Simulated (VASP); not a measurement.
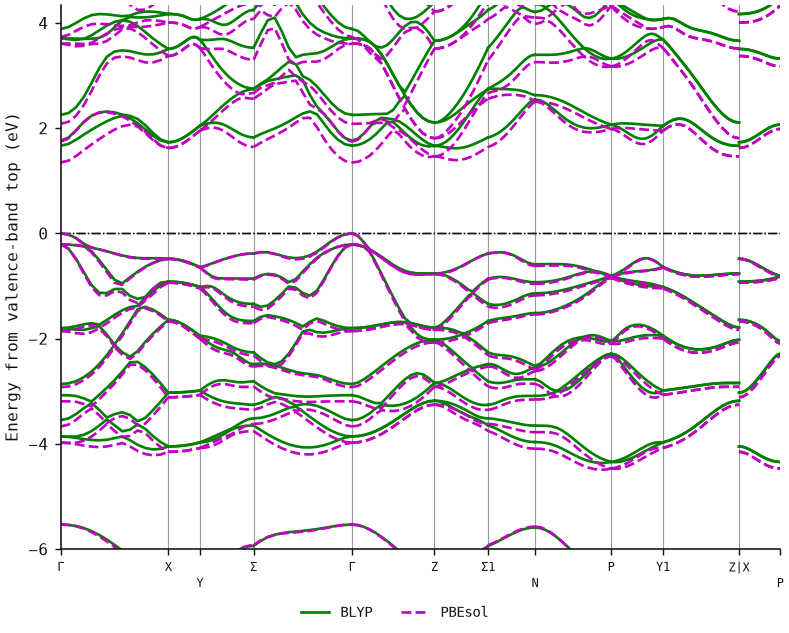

Band structures of chalcopyrite-type MgGeP₂, space group I-42d (No. 122), 8 atoms in the primitive cell (a = 5.759 Å, c = 10.624 Å (tetragonal axes)), by two methods on the same cell. Each is counted from its own valence-band top.

What changes from one method to the other?

BLYP gives a gap of 1.62 eV along the path and PBEsol gives a gap of 1.35 eV along the path. Over the top 3 filled bands the two differ by 0.02 eV on average.

Settings. BLYP: VASP PAW PBE potentials, release 64 (Ge_d, P, Mg), no spin polarisation, no spin-orbit coupling, 5×5×5 k mesh, 520 eV cutoff, Fermi-Dirac smearing of 0.05 eV (VASP 6.6.1). PBEsol: VASP PAW PBE potentials, release 64 (Ge_d, P, Mg), no spin polarisation, no spin-orbit coupling, 5×5×5 k mesh, 520 eV cutoff, Fermi-Dirac smearing of 0.05 eV (VASP 6.6.1).

In reduced coordinates of the cell that was run, X is (0, 0, 0.5), Y is (−0.147, 0.147, 0.5), Σ is (−0.323, 0.323, 0.323), Z is (0.5, 0.5, −0.5), Σ1 is (0.323, 0.677, −0.323), N is (0, 0.5, 0), P is (0.25, 0.25, 0.25) and Y1 is (0.5, 0.5, −0.147). The cell is at −0 GPa in PBEsol and 5 GPa in BLYP. The PAW data sets were made with another functional. Spin-orbit coupling is left out, which matters for Ge. LDA, GGA and most meta-GGA functionals understate gaps. The cell comes from a database of computed structures, and whether it is the stable form of this composition wasn't checked.

Wall times with 8 atoms in the input: BLYP band structure, 16 min; PBEsol band structure, 18 min. They ran on one MPI rank of Intel Xeon 6975P-C (Granite Rapids). Launch command: `mpirun -np 1 vasp_std > vasp.out`. This isn't a like-for-like benchmark. The hosts were shared, so the times are rough.
